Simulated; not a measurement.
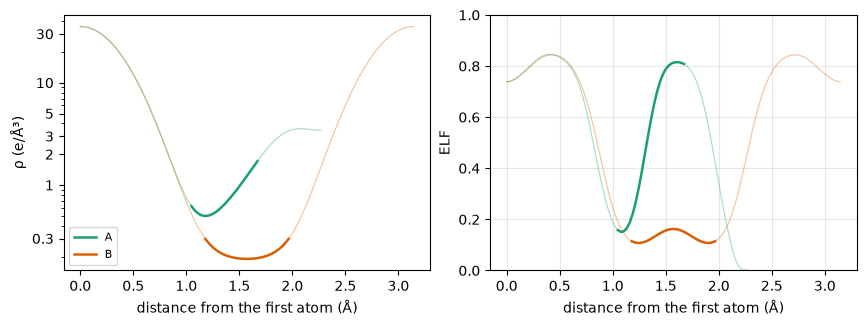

Figure 1: HfN. Valence electron density and ELF along straight lines between neighbouring atoms. Thin, pale parts lie inside the atomic spheres.

Space group P6₃/mmc; a cell that goes back to a database of computed crystals (as listed there, or changed since), not necessarily the ambient phase.

These are results of an electronic-structure code, DFT r2SCAN, scalar-relativistic, plane waves, PAW, not measurements.

Core electrons are frozen (PAW), and the valence fields are smoothed inside the atomic spheres.

```cif
data_structure
_symmetry_space_group_name_H-M 'P 1'
_symmetry_Int_Tables_number 1
_cell_length_a 3.1443
_cell_length_b 3.1443
_cell_length_c 5.4252
_cell_angle_alpha 90.000
_cell_angle_beta 90.000
_cell_angle_gamma 120.000
_cell_volume 46.45
loop_
_atom_site_label
_atom_site_type_symbol
_atom_site_fract_x
_atom_site_fract_y
_atom_site_fract_z
_atom_site_occupancy
Hf1 Hf 0.66667 0.33333 0.75000 1
Hf2 Hf 0.33333 0.66667 0.25000 1
N1 N 0.00000 0.00000 0.00000 1
N2 N 0.00000 0.00000 0.50000 1
```

Which curve belongs to which contact (Hf–Hf and Hf–N)? The first atom named is at distance zero.

Curve A: Hf–N (2.27 Å): ρ at the midpoint is about 0.51 e/Å³; the ELF peaks at about 0.80 in the valence shell of N, 0.7 Å from its nucleus, and is about 0.15 at the midpoint (no shared electron pair shows on this line). Curve B: Hf–Hf (3.14 Å): ρ at the midpoint is about 0.19 e/Å³; the ELF is about 0.15 at the midpoint: no shared electron pair shows on this line.

Timing: a run of the r2SCAN single point behind this (4 atoms in its input) took 18 s (wall time) on 2 threads of virtual AMD Turin (Zen 5), with a peak memory of 0.75 GiB. Launch command: `dft run input.yaml --threads 2 --pin off --max-ram 5120MiB --backend cpu --events-out ev --progress --plain --runs-dir out`. The host was shared, and the program was a development build.
